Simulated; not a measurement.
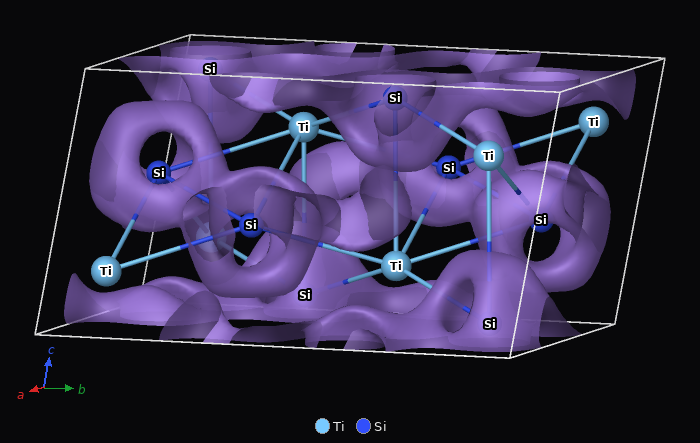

Figure 1: TiSi$_{2}$. Isosurface of the ELF at 0.65 (purple), seen slightly off an axis. Core shells and regions of very low density are left out. Sticks mark near contacts.

Space group C2/c; changed on purpose from its base cell (strain along c alone, the other axes held, atoms relaxed: +3.0 %); computed pressure about −3 GPa in this cell; computed without spin polarisation.

The calculation used DFT PBE, scalar-relativistic, plane waves, PAW.

Core electrons are frozen (PAW), and the valence fields are smoothed inside the atomic spheres.

Where are the electrons localised?

Answer. The ELF exceeds this value in channels that run through the cell in one direction, counted in one cell of 12 atoms. Any copies at cell faces, edges or corners count once.

Values along some short contacts:
Si–Si (2.54 Å): the ELF peaks at about 0.80 between the atoms. Ti–Si (2.56 Å): the ELF peaks at about 0.75 in the valence shell of Si, 0.9 Å from its nucleus, and is about 0.40 at the midpoint.

Metal or insulator at this level of theory?

Answer. It is gapless in this calculation (a metal or semimetal).

The PBE relaxation behind this (6 atoms in its input) took 2.3 min (wall time) on one thread of Arm Neoverse V1, with a peak memory of 0.71 GiB. Launch command: `dft run input.yaml --threads 1 --pin off --max-ram 2560MiB --backend cpu --events-out ev --progress --plain --runs-dir out`. The host was shared, and the program was a development build.
